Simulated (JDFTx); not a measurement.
# Energy of TiRu along an even scaling of the cell

System: TiRu (2 atoms in the cell).
Method: Kohn-Sham DFT of a periodic cell, PBE, PseudoDojo-SR-PBE-0.5-standard, no spin polarisation (JDFTx 1.7.0 (patched build)).

The 7 runs differ only in the geometry, by an even scaling of the cell at fixed fractional positions. The structure derives from an entry of the Crystallography Open Database.

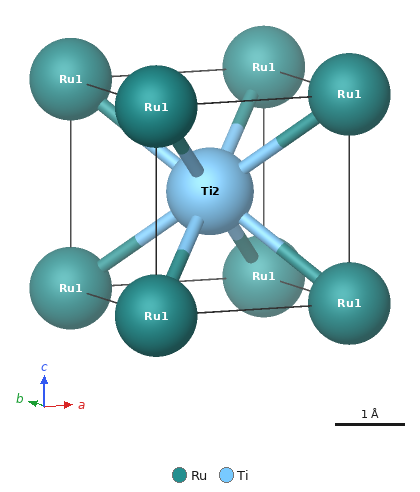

Figure 1. The structure of run 4 (ball-and-stick view of the cell of the calculation, seen slightly off an axis; atoms are numbered from 1 in the order of the input).

### Input of run 4
```
lattice \
    5.7957900242     0.0000000000     0.0000000000 \
    0.0000000000     5.7957900242     0.0000000000 \
    0.0000000000     0.0000000000     5.7957900242
coords-type Lattice
ion Ru     0.0000000000     0.0000000000     0.0000000000 1
ion Ti     0.5000000000     0.5000000000     0.5000000000 1

ion-species pseudo/Ru.upf
ion-species pseudo/Ti.upf
elec-cutoff 42 336
elec-ex-corr gga-PBE
kpoint-folding 9 9 9
elec-smearing Fermi 0.0018374661
elec-n-bands 21
electronic-SCF nIterations 100 energyDiffThreshold 1e-09
electronic-minimize nIterations 30 energyDiffThreshold 1e-7
forces-output-coords Cartesian

dump-name run.$VAR
dump End Ecomponents EigStats BandEigs Kpoints Forces Stress
```

Command:
```bash
jdftx -c 1 -i TiRu.in -o TiRu.out
```

Lattice vectors (Å) and fractional positions of run 4:
```
   3.067000    0.000000    0.000000
   0.000000    3.067000    0.000000
   0.000000    0.000000    3.067000
Ru  0.000000  0.000000  0.000000
Ti  0.500000  0.500000  0.500000
```

Run 3 differs from it as follows:
```diff
-    5.7957900242     0.0000000000     0.0000000000 \
-    0.0000000000     5.7957900242     0.0000000000 \
-    0.0000000000     0.0000000000     5.7957900242
+    5.7568909326     0.0000000000     0.0000000000 \
+    0.0000000000     5.7568909326     0.0000000000 \
+    0.0000000000     0.0000000000     5.7568909326
```

### Results, with one run withheld

| run | volume per atom (Å³) | free energy per atom, from the lowest run given (meV) | pressure (GPa) |
| --- | --- | --- | --- |
| 1 | 13.559 | 62.58 | 19.67 |
| 2 | 13.848 | 32.56 | 13.69 |
| 3 | 14.136 | ? | ? |
| 4 | 14.425 | 2.24 | 3.43 |
| 5 | 14.713 | 0.00 | −0.95 |
| 6 | 15.002 | 5.24 | −4.88 |
| 7 | 15.290 | 17.20 | −8.41 |

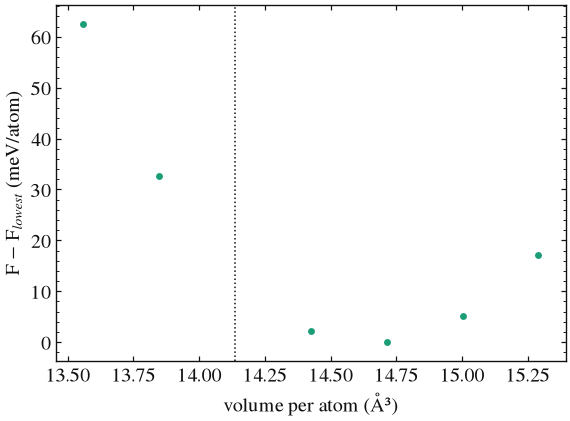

Figure 2. Free energy per atom of the runs given; the dotted line marks run 3.

What should run 3 give?

A cubic polynomial in V^(−2/3) (the Birch–Murnaghan form), fitted to the 6 runs given, misses them by at most 0.01 meV per atom. With x = V^(−2/3) − 0.16855 Å⁻², it reads F = 1.7136 + 2454.2 x + 7.9794e+05 x² + 5.2871e+05 x³ (meV per atom). At run 3 it gives 12.83 meV per atom, and the run itself gives 12.79. The slope of the fit gives a pressure −dF/dV of 8.34 GPa there, and the run prints 8.29 GPa. The fit has its minimum at 14.652 Å³ per atom, where V d²F/dV² gives 216 GPa: the bulk modulus at this level, since symmetry fixes the shape and the positions.

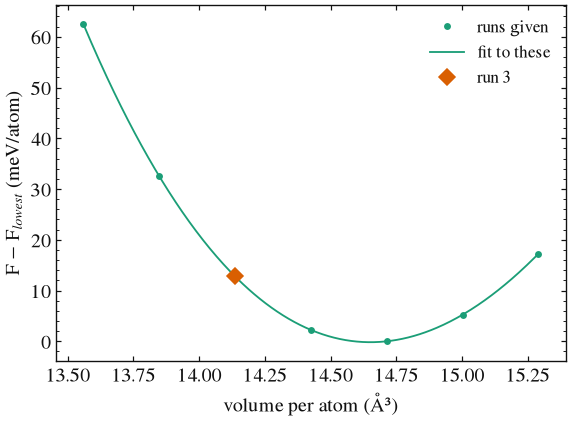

Figure 3. The fit and the withheld run.

### Some lines of the output (run 3)
```
[...]
unit cell volume = 190.794
     Etot =     -153.6260462126303423
        F =     -153.6261528013153850
	HOMO-LUMO gap: +0.007385
	Optical gap  : +0.019372 at state 24 ( [ +0.111111 +0.444444 +0.444444 ] spin 0 )
```

Timing: 7 timed runs behind this (PBE equation of state; inputs of 2 atoms) took 80 s to 1.7 min of wall time each (median 83 s), on one thread of Arm Neoverse V2. The hosts were shared with other jobs, which can slow a run.
